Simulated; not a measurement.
# Geometry relaxation, with input and output: CdTe

- system: CdTe (F-43m, 2 atoms in the cell)
- method: DFT, PBE, plane waves, PAW, no spin polarisation

The structure derives from a Materials Project entry.

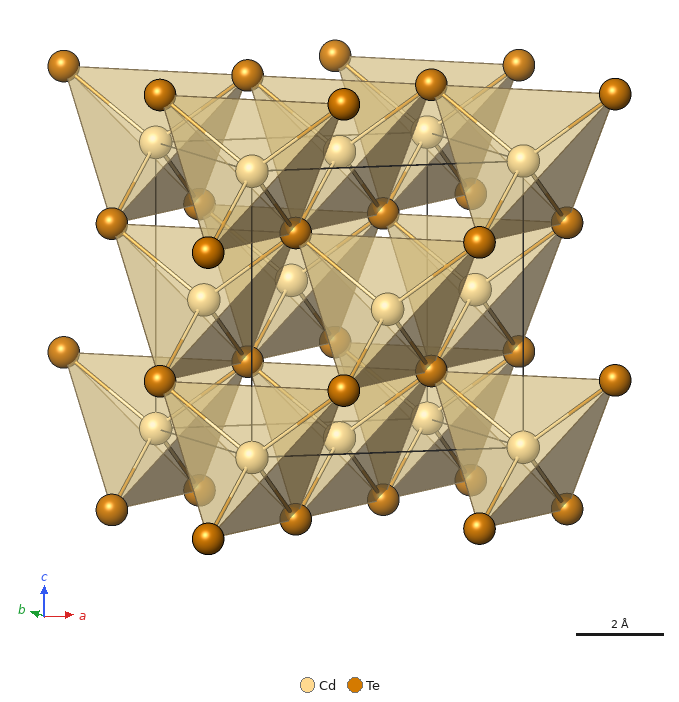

The input geometry (polyhedral view of the cell 4 times as large as that of the calculation, set on its symmetry axes, seen slightly off an axis; polyhedra are completed across the faces of the cell).

Input:
```yaml
crystal:
  lattice:
    - [0.0, 3.3096311549, 3.3096311549]
    - [3.3096311549, 0.0, 3.3096311549]
    - [3.3096311549, 3.3096311549, 0.0]
  atoms:
    - { symbol: Cd, position: [0.0, 0.0, 0.0] }
    - { symbol: Te, position: [0.25, 0.25, 0.25] }
basis:
  ecutwfc: 420
kpoints:
  mp_grid: { grid: [10, 10, 10] }
hamiltonian:
  xc: pbe
scf:
  occupations: { method: gaussian, width: 0.02 }
  eigensolver: { kind: davidson }
  mixing: { preconditioner: local_kerker }
output:
  forces: true
  eigenvalues: true
  stress: true
relax:
  adjacent_minimum: "off"
  f_tol: 0.005
  max_steps: 80
  cell: { stress_tol: 0.05 }
```

Launch command:
```bash
dft run input.yaml --threads 4 --pin off --max-ram 10240MiB --backend cpu --events-out ev --progress --plain --runs-dir out
```

Output:
```
Engine: dft, x86_64-unknown-linux-gnu
Pseudopotentials: kind: paw
Pseudopotential: Cd, paw, valence charge 20, recommended cutoff 420 eV (normal), Cd.paw
Pseudopotential: Te, paw, valence charge 16, recommended cutoff 420 eV (normal), Te.paw
Functional definition: PBE
  parameter kappa = 0.804
  parameter beta = 0.06672455060314922
  exchange = pbe_x(kappa = kappa, mu = beta*pi^2/3)
  correlation = pbe_c(beta = beta)
Crystal: 2 atoms, lattice volume = 72.505 Å³
Basis set: ecut = 420 eV, 1411 PW (Γ), exchange–correlation on 64×64×64 points (8 copies of the dense FFT grid, shifted against one another)
Bands: 22, of which v1, the nominal top of the filled ones, is band 18 counted from 1 (17 counted from 0)
Symmetry: 24 space group operations
Space group: F-43m (ITA 216), of the structure as read, at distance tolerance 4.2e-5 Å
k-points: 47 of 1000 (time reversal used)
Non-local potential: Cd, projectors of the file, l = 0: 3, l = 1: 2, l = 2: 2, l = 3: 1
Non-local potential: Te, projectors of the file, l = 0: 2, l = 1: 2, l = 2: 2, l = 3: 2
PAW form: soft (Blöchl's): semilocal exchange-correlation on the pseudo side does not see the compensation charge
PAW one-centre angular grid: Cd, 590 points (default); XC on 64 Gauss nodes
PAW one-centre angular grid: Te, 590 points (default); XC on 64 Gauss nodes
Initial density: superposition of atomic densities (neutral atoms: chi_scale 0, normalization atom), corrected by the library's trained network
Initial wavefunctions: pseudopotential atomic-orbital guess
Functional: x = pbe(κ = 0.804, μ = 0.2195149727645171), c = pbe(β = 0.06672455060314922)
SCF iter   1: F=—  HF=-15235.339938 eV  |F-HF|=—  |Δ(HF+E_count)|=         —  Δρ=1.51e-3  dr2=4.32e-3  ethr=1.77e-3  ⟨swp⟩=8.2  Hψ=4410  notcnv=0
SCF iter   2: F=—  HF=-15235.339651 eV  |F-HF|=—  |Δ(HF+E_count)|=   2.86e-4  Δρ=8.64e-4  dr2=1.39e-3  ethr=1.20e-5  ⟨swp⟩=4.6  Hψ=2680  notcnv=0  defer=62
iter 3 solved again at ethr=7.09e-8 eV; its pass at ethr=3.86e-6 eV (dr2=2.55e-5 eV) is discarded
SCF iter   3: F=—  HF=-15235.339431 eV  |F-HF|=—  |Δ(HF+E_count)|=   2.20e-4  Δρ=1.71e-4  dr2=2.03e-5  ethr=7.09e-8  ⟨swp⟩=3.1  Hψ=4758  notcnv=0  defer=1
eigensolver tolerance schedule: the retry pair's looser diagonalisation over-reported the residual by 0.26 of it (diagonalisation noise at 0.26 of the residual, at the tolerance the schedule requests for it); recorded, not acted on — ethr = c·dr2/N_el stays at c = 1.0e-1
SCF iter   4: F=—  HF=-15235.339431 eV  |F-HF|=—  |Δ(HF+E_count)|=   2.34e-7  Δρ=6.42e-5  dr2=2.43e-6  ethr=5.64e-8  ⟨swp⟩=3.0  Hψ=2263  notcnv=0  defer=1
SCF iter   5: F=—  HF=-15235.339433 eV  |F-HF|=—  |Δ(HF+E_count)|=   2.08e-6  Δρ=1.55e-5  dr2=1.22e-7  ethr=6.75e-9  ⟨swp⟩=3.0  Hψ=2354  notcnv=0
SCF iter   6: F=-15235.339433 eV  HF=-15235.339433 eV  |F-HF|=6.18e-11  |Δ(HF+E_count)|=   4.12e-9  Δρ=5.32e-6  dr2=1.77e-8  ethr=3.39e-10  ⟨swp⟩=3.1  Hψ=2630  notcnv=0
SCF 1 converged in 6 iterations: F = -15235.339433 eV  dr2 = 1.77e-8
  Residual-converged pass: ⟨swp⟩=3.0  Hψ=1862  notcnv=0  max |occ|·‖R‖ = 6.6e-6 eV (tolerance 6.7e-6 eV)  dr2=1.77e-8  dr2_onsite=3.57e-9  max |Δocc| = 4.6e-98
  greatest PAW one-centre occupation: 1.000 electrons in one spin orbital (limit 2), on the Cd atom at site 0 (counted from 0), in its partial waves of l = 0
relax step   1: F+E_penalty+E_count = -15235.33943313 eV  Δ(F+E_penalty+E_count) = +0.000e0 eV  max|allowed force component| = 8.211e-17 eV/Å  Δτ_max = 0.0000 Å  P = -0.016 GPa  Ω = 72.505 Å³  (6 SCF iters, dr2 threshold 1.00e-7 eV, accepted)
Initial density: handed on by an earlier stage of this run
Initial wavefunctions: pseudopotential atomic-orbital guess (no wavefunctions were taken with the density)
iter 1 solved again at ethr=3.51e-7 eV; its pass at ethr=1.00e-1 eV (dr2=1.26e-4 eV) is discarded
SCF iter   1: F=—  HF=-15235.339435 eV  |F-HF|=—  |Δ(HF+E_count)|=         —  Δρ=5.25e-6  dr2=1.81e-8  ethr=3.51e-7  ⟨swp⟩=11.8  Hψ=8861  notcnv=0
SCF iter   2: F=—  HF=-15235.339433 eV  |F-HF|=—  |Δ(HF+E_count)|=   1.65e-6  Δρ=2.90e-6  dr2=5.79e-9  ethr=5.04e-11  ⟨swp⟩=4.9  Hψ=3253  notcnv=0
iter 3 solved again at ethr=1.29e-12 eV; its pass at ethr=1.61e-11 eV (dr2=4.64e-10 eV) is discarded
SCF iter   3: F=—  HF=-15235.339433 eV  |F-HF|=—  |Δ(HF+E_count)|=   2.90e-9  Δρ=6.63e-7  dr2=4.74e-10  ethr=1.29e-12  ⟨swp⟩=2.2  Hψ=3891  notcnv=0
SCF iter   4: F=—  HF=-15235.339433 eV  |F-HF|=—  |Δ(HF+E_count)|=  3.93e-10  Δρ=2.07e-7  dr2=2.38e-11  ethr=1.29e-12  ⟨swp⟩=3.0  Hψ=2320  notcnv=0
SCF iter   5: F=-15235.339433 eV  HF=-15235.339433 eV  |F-HF|=1.82e-12  |Δ(HF+E_count)|=  1.64e-11  Δρ=4.72e-8  dr2=9.21e-13  ethr=1.00e-12  ⟨swp⟩=2.0  Hψ=1880  notcnv=0
SCF 2 converged in 5 iterations: F = -15235.339433 eV  dr2 = 9.21e-13
  Residual-converged pass: ⟨swp⟩=4.9  Hψ=3229  notcnv=0  max |occ|·‖R‖ = 1.0e-8 eV (tolerance 1.0e-8 eV)  dr2=7.21e-13  dr2_onsite=1.27e-12  max |Δocc| = 3.0e-101
relax step   2: F+E_penalty+E_count = -15235.33943314 eV  Δ(F+E_penalty+E_count) = -5.584e-9 eV  max|allowed force component| = 8.327e-17 eV/Å  Δτ_max = 0.0000 Å  P = -0.015 GPa  Ω = 72.505 Å³  stress off target by 1.55e-2 GPa  SCF on the basis re-selected at this cell (its energy is not comparable with the rows above)  (5 SCF iters)
```

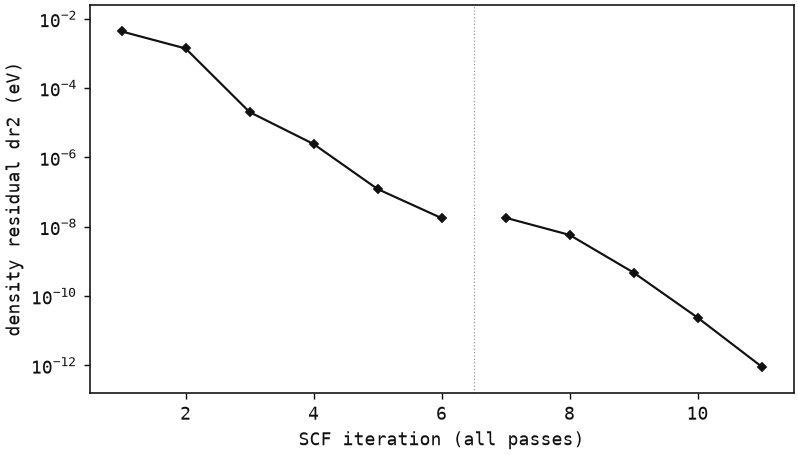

Convergence of the self-consistent field: density residual dr2 against the SCF iteration. The dotted lines part the SCF passes of the relaxation: geometry steps, rejected trials and re-solves on a re-selected basis. The passes take 6 and 5 iterations.

```
basis re-selected at this cell: Δ(F+E_penalty+E_count) = -5.584e-9 eV, ΔP = +0.000 GPa vs the last step (what re-selecting the basis moved, of the pressure what is left beyond the Pulay correction that the steps carried, after the strain that the cell walked since its last selection, with what the two solves' SCF thresholds leave and, on support functions, any second-order correction that the steps lacked; it is no measure of the basis error at this ecutwfc). This SCF's stress stands 1.55e-2 GPa from its target on what of the cell is left free (relax.cell.stress_tol is 5.00e-2 GPa) and its largest allowed force component is 8.33e-17 eV/Å (relax.f_tol is 5.00e-3 eV/Å): within both
SCF converged after 5 iterations
Free energy (F): -15235.339433 eV
Harris-Foulkes:  -15235.339433 eV  (|F-HF|=1.82e-12)
Internal energy: -15235.339433 eV  (E = F + TS)
E sigma→0 (E₀):  -15235.339433 eV
Fermi energy:    6.887701 eV
--- Per-component energies (eV) ---
  E_band       = -815.331362
  E_kinetic    = 684.541705
  E_local      = -5556.590096  (includes V_loc(G=0)·N_el)
  E_nonlocal   = -276.747771
  E_hartree    = 2789.668046
  E_xc         = -300.455506
  E_vxc        = -324.981047  (∫ρ·V_xc dr)
  E_paw        = -8746.036237  (= ΣΔE_a)
  E_vpaw       = -920.890107  (= ΣTr[D̂ρ^β])
  E_aug_tail   = -0.000160  (compensation charges beyond the density's cutoff)
  E_ewald      = -3829.719415
  E_smearing   = -0.000000  (= −TS)
  E_closure    = 0.000000  (closes the sum)
  Σ components = -15235.339433   (vs F -15235.339433, Δ=0.00e0)
--- Forces (eV/Å), atoms counted from 1 ---
  atom   1  Cd     0.00000000    -0.00000000     0.00000000
  atom   2  Te    -0.00000000     0.00000000    -0.00000000
  max |Σ_I F_I| component: 1.30e-16 eV/Å
--- Stress (GPa, compression-positive) ---
       -0.015477       0.000000      -0.000000
       -0.000000      -0.015477       0.000000
       -0.000000       0.000000      -0.015477
  P = ⅓ Tr σ = -0.0155 GPa (-0.155 kbar)
--- Band table (eV; the first three rows and the last of 47) ---
  k-point 0: bands = ["-95.3809", "-56.4430", "-56.4430", "-56.4430", "-29.2950", "-29.2950", "-29.2950", "-29.2891", "-29.2891", "-4.2364", "-1.4844", "-1.4844", "-1.4844", "-1.2674", "-1.2674", "6.5952", "6.5952", "6.5952", "7.1795", "11.2494", "11.2494", "11.2494"]
  k-point 1: bands = ["-95.3809", "-56.4430", "-56.4430", "-56.4430", "-29.2950", "-29.2950", "-29.2950", "-29.2891", "-29.2891", "-4.2037", "-1.4783", "-1.4783", "-1.4575", "-1.2679", "-1.2679", "5.7007", "6.5161", "6.5161", "7.8990", "11.1849", "11.3789", "11.3789"]
  k-point 2: bands = ["-95.3809", "-56.4430", "-56.4430", "-56.4430", "-29.2950", "-29.2949", "-29.2949", "-29.2890", "-29.2890", "-4.1178", "-1.4633", "-1.4633", "-1.3717", "-1.2681", "-1.2681", "4.5686", "6.3264", "6.3264", "8.4095", "11.4629", "11.6510", "11.6510"]
  k-point 46: bands = ["-95.3809", "-56.4430", "-56.4430", "-56.4430", "-29.2951", "-29.2948", "-29.2946", "-29.2891", "-29.2888", "-3.7936", "-1.3802", "-1.3747", "-1.2972", "-1.2613", "-0.7887", "2.6967", "4.5572", "4.6823", "10.4423", "10.8527", "12.6105", "13.1661"]
--- Relaxed structure (1 steps of the walk, 1 accepted, 1 SCFs on fresh bases) ---
  F+E_penalty+E_count = -15235.33943314 eV   max|allowed force component| = 8.327e-17 eV/Å   (the final SCF, on the basis selected at the relaxed cell)
  cell:  # Å, volume = 72.5051 Å³
    - [0.0, 3.3096311549, 3.3096311549]
    - [3.3096311549, 0.0, 3.3096311549]
    - [3.3096311549, 3.3096311549, 0.0]
  atoms:
    - { symbol: Cd, position: [0.0, 0.0, 0.0] }
    - { symbol: Te, position: [0.25, 0.25, 0.25] }
```

Trajectory as extended XYZ (Å, eV, eV/Å), 2 frames, from step=1 to step=2:
```
2
Lattice="0.0000 3.3096 3.3096 3.3096 0.0000 3.3096 3.3096 3.3096 0.0000" Properties=species:S:1:pos:R:3:forces:R:3 step=1 energy=-15235.33943 pressure_GPa=-0.02
Cd    0.0000    0.0000    0.0000    0.0000   0.0000   0.0000
Te    1.6548    1.6548    1.6548    0.0000   0.0000   0.0000
2
Lattice="0.0000 3.3096 3.3096 3.3096 0.0000 3.3096 3.3096 3.3096 0.0000" Properties=species:S:1:pos:R:3:forces:R:3 step=2 energy=-15235.33943 pressure_GPa=-0.02
Cd    0.0000    0.0000    0.0000    0.0000   0.0000   0.0000
Te    1.6548    1.6548    1.6548    0.0000   0.0000   0.0000
```

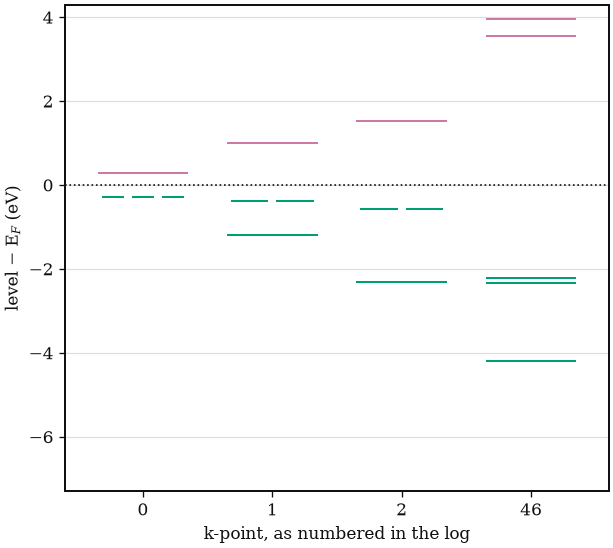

Kohn–Sham levels near the Fermi level (dotted) at the few k-points that the log prints; levels within 0.02 eV of each other stand side by side. Among these points the highest filled and lowest empty levels are 0.58 eV apart, which is the gap on the mesh.

Key numbers:

| quantity | value |
| --- | --- |
| outcome | converged |
| space group (tolerance 0.01 Å) | F-43m (216) |
| electrons treated | 36 |
| free energy | −15235.3394 eV |
| Fermi energy | 6.888 eV |
| gap on the k-point mesh | 0.58 eV |
| pressure | −0.02 GPa |
| final volume | 72.51 Å³ |
| largest force (length of the vector) at the end | under 0.001 eV/Å |
| final cell | a = 4.681 Å, b = 4.681 Å, c = 4.681 Å, α = 60.00°, β = 60.00°, γ = 60.00° |
| hardware | 4 threads of Intel Xeon (Granite Rapids), 32 GiB of memory available, shared host |
| wall time | 2.5 s (CPU time 8.9 s) |
| peak memory | 0.48 GiB |

Notes:

Settings noted for this run: scf.eigensolver.kind set to davidson; scf.mixing.preconditioner set to local_kerker.
